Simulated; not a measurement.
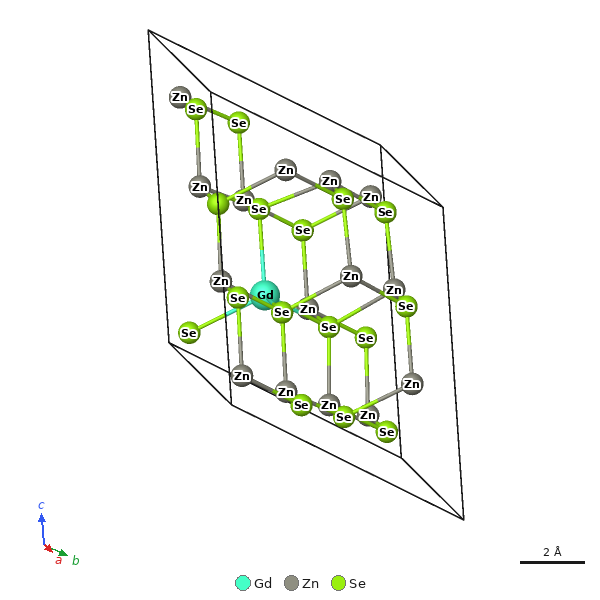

We look at a ball-and-stick model of the crystal slightly off an axis. The wireframe shows the supercell. The host is ZnSe, in a cell of 32 sites, and the cell carries a charge of +1.

Which defect is modelled here, and what are its neighbours?

Gadolinium on a zinc site (a substitutional impurity). It is bonded to four Se in a tetrahedral arrangement at about 2.7 Å.

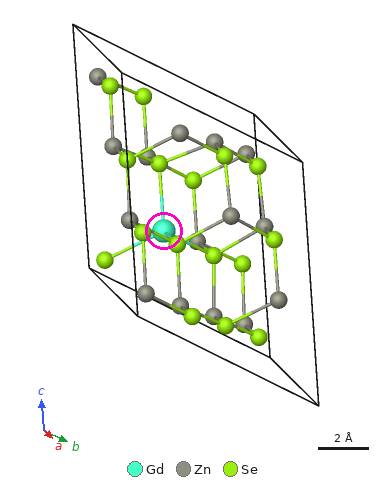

The same cell with a ring at the defect's site.

The atoms were relaxed in the host's cell with the program, DFT PBE, scalar-relativistic, plane waves, PAW.

Time and hardware: the PBE relaxation behind this (32 atoms in its input) needed 2 min on 8 threads of Arm Neoverse V2, with a peak memory of 4.3 GiB. The machine was shared, so the time is rough. The program was a development build.
